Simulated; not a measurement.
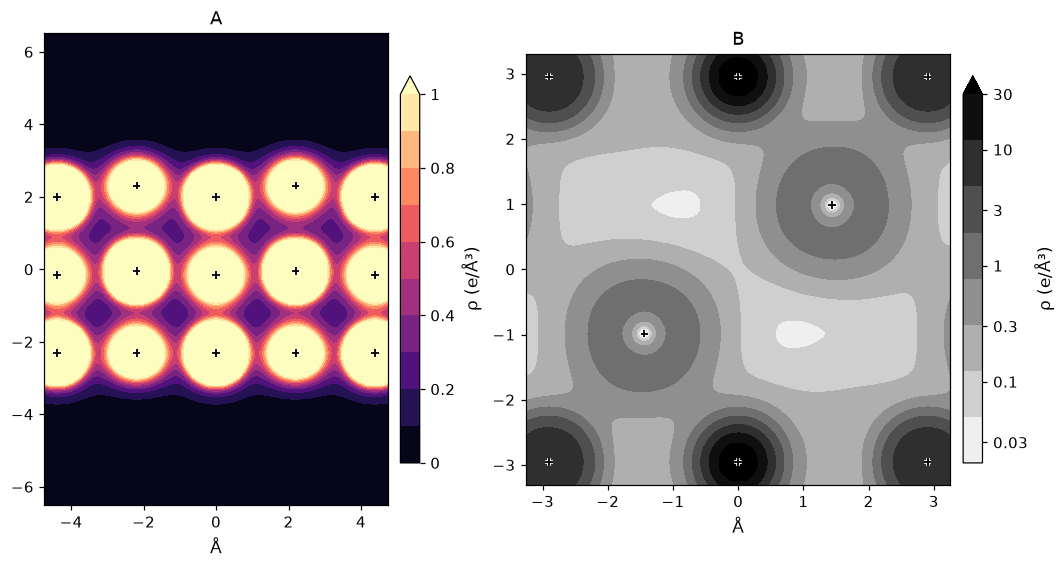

The valence electron density of 2 systems, each on a plane through atoms (crosses mark nuclei in the plane).

Level of theory: DFT PBE+D3(BJ), scalar-relativistic, plane waves, PAW.

System 1: TaN (slab), the (110) plane of the calculation cell, a cut from vacuum to vacuum. Relaxed with some atoms held in place (force components of up to 0.9 eV/Å remain on those).

```yaml
crystal:
  lattice:
    - [6.20149, 0.00000, 0.00000]
    - [0.00000, 6.20149, 0.00000]
    - [0.00000, 0.00000, 20.38512]
  atoms:
    - { symbol: Ta, position: [0.50000, 0.50000, 0.39244] }
    - { symbol: Ta, position: [0.50000, 0.00000, 0.39244] }
    - { symbol: Ta, position: [0.00000, 0.50000, 0.39244] }
    - { symbol: Ta, position: [0.00000, 0.00000, 0.39244] }
    - { symbol: N, position: [0.25000, 0.25000, 0.39244] }
    - { symbol: N, position: [0.25000, 0.75000, 0.39244] }
    - { symbol: N, position: [0.75000, 0.25000, 0.39244] }
    - { symbol: N, position: [0.75000, 0.75000, 0.39244] }
    - { symbol: Ta, position: [0.75000, 0.75000, 0.50341] }
    - { symbol: Ta, position: [0.75000, 0.25000, 0.50341] }
    - { symbol: Ta, position: [0.25000, 0.75000, 0.50341] }
    - { symbol: Ta, position: [0.25000, 0.25000, 0.50341] }
    - { symbol: N, position: [0.50000, 0.50000, 0.49817] }
    - { symbol: N, position: [0.50000, 0.00000, 0.49817] }
    - { symbol: N, position: [0.00000, 0.50000, 0.49817] }
    - { symbol: N, position: [0.00000, 0.00000, 0.49817] }
    - { symbol: Ta, position: [0.00000, 0.00000, 0.60397] }
    - { symbol: Ta, position: [0.00000, 0.50000, 0.60397] }
    - { symbol: Ta, position: [0.50000, 0.00000, 0.60397] }
    - { symbol: Ta, position: [0.50000, 0.50000, 0.60397] }
    - { symbol: N, position: [0.75000, 0.75000, 0.61939] }
    - { symbol: N, position: [0.75000, 0.25000, 0.61939] }
    - { symbol: N, position: [0.25000, 0.75000, 0.61939] }
    - { symbol: N, position: [0.25000, 0.25000, 0.61939] }
```

System 2: TiCuS2, the (110) plane of the conventional cell. Space group P-3m1; computed without spin polarisation.

```cif
data_structure
_symmetry_space_group_name_H-M 'P 1'
_symmetry_Int_Tables_number 1
_cell_length_a 3.4121
_cell_length_b 3.4121
_cell_length_c 5.8085
_cell_angle_alpha 90.000
_cell_angle_beta 90.000
_cell_angle_gamma 120.000
_cell_volume 58.57
loop_
_atom_site_label
_atom_site_type_symbol
_atom_site_fract_x
_atom_site_fract_y
_atom_site_fract_z
_atom_site_occupancy
Ti1 Ti 0.00000 0.00000 0.00000 1
S1 S 0.33333 0.66667 0.25239 1
S2 S 0.66667 0.33333 0.74761 1
Cu1 Cu 0.00000 0.00000 0.50000 1
```

> Which map belongs to which system?

Panel A is system 1, TaN: the plane holds Ta and N. Ta–N (2.16 Å): the density is about 0.63 e/Å³ at the midpoint. Panel B is system 2, TiCuS2: the plane holds Ti, S and Cu. Cu–S (2.44 Å): the density is about 0.4 e/Å³ at the midpoint.

Wall times: PBE+D3(BJ) cell relaxation (4 atoms), 7.2 s on 2 threads of Intel Xeon 6975P-C (Granite Rapids); PBE+D3(BJ) relaxation (24 atoms), 57 s on 4 threads of Arm Neoverse V1. Launch command of the longer: `dft run input.yaml --threads 4 --pin off --max-ram 10240MiB --backend cpu --events-out ev --progress --plain --runs-dir out`. The times give a sense of scale, and aren't a controlled comparison. The hosts were shared, so the times are rough. The program was a development build.
